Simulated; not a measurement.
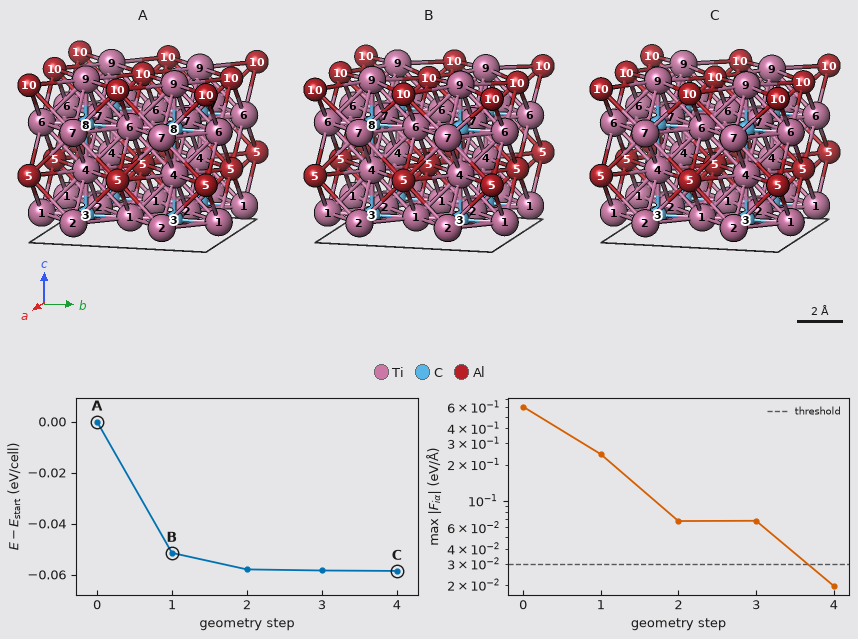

Frames of a constrained relaxation of a slab of composition Ti3AlC (cut from the Pm-3m phase), marked on the history of the run. Style: ball-and-stick. Shown: the 2 × 2 repeat of the cell, outlined in the plane, without the vacuum, slightly off an axis.

Case: clean slab, lower half held. The slab is the (1 0 0) face of Ti3AlC. 5 atoms are held fixed.

Level of theory: DFT PBEsol, scalar-relativistic, plane waves, PAW.

Input
```yaml
crystal:
  lattice:
    - [4.1408350619, 0.0, 0.0]
    - [0.0, 4.1408350619, 0.0]
    - [0.0, 0.0, 23.2112525929]
  atoms:
    - { symbol: Ti, position: [0.5, 0.0, 0.3662016932] }
    - { symbol: Ti, position: [0.0, 0.5, 0.3662016932] }
    - { symbol: C, position: [0.5, 0.5, 0.3662016932] }
    - { symbol: Ti, position: [0.5, 0.5, 0.4554005644] }
    - { symbol: Al, position: [0.0, 0.0, 0.4554005644] }
    - { symbol: Ti, position: [0.5, 0.0, 0.5445994356] }
    - { symbol: Ti, position: [0.0, 0.5, 0.5445994356] }
    - { symbol: C, position: [0.5, 0.5, 0.5445994356] }
    - { symbol: Ti, position: [0.5, 0.5, 0.6337983068] }
    - { symbol: Al, position: [0.0, 0.0, 0.6337983068] }
basis:
  ecutwfc: 420
kpoints:
  mp_grid: { grid: [7, 7, 1] }
hamiltonian:
  xc: pbesol
scf:
  occupations: { method: gaussian, width: 0.1 }
output:
  forces: true
  eigenvalues: true
  write_density: true
  write_potential: true
  elf: true
  volumetric_format: npy
relax:
  adjacent_minimum: "off"
  f_tol: 0.03
  max_steps: 70
  constraints: [{ sites: [0, 1, 2, 3, 4] }]
efield:
  axis: 3
  dipole_correction: true
  ramp_width: 0.04
```

Launched with:
```bash
dft run input.yaml --threads 1 --pin off --max-ram 2560MiB --backend cpu --events-out ev --progress --plain --runs-dir out
```

What happens along the run?

Answer. Al10 moves most: 0.17 Å along the normal (−c). Largest moves by element: Al 0.17 Å, Ti 0.05 Å. C stays in place. The cell stays as it was. Near-neighbour distances that change, for instance: Ti6–Al10 2.928 → 2.825 Å, C8–Ti9 2.070 → 2.025 Å, Ti4–Ti6 2.928 → 2.911 Å, Al5–Ti6 2.928 → 2.911 Å. The energy falls by 58.6 meV per cell of the calculation in 4 geometry steps. The largest force component left free by the constraints goes from 0.6 to 0.02 eV/Å. The run took 120 s on 1 thread of Intel(R) Xeon(R) Processor @ 2.70GHz, with other jobs on the host, peak memory 0.62 GiB. From step 0 to 1: Al10 moves most (0.19 Å), energy −51.5 meV per cell of the calculation. From step 1 to 4: Ti9 moves most (0.02 Å), energy −7.1 meV per cell of the calculation.

```
step  E − E(0), meV/atom  largest force component, eV/Å
   0                0.00                         0.6039
   1               -5.15                         0.2437
   2               -5.80                         0.0679
   3               -5.84                         0.0682
   4               -5.86                         0.0196
```
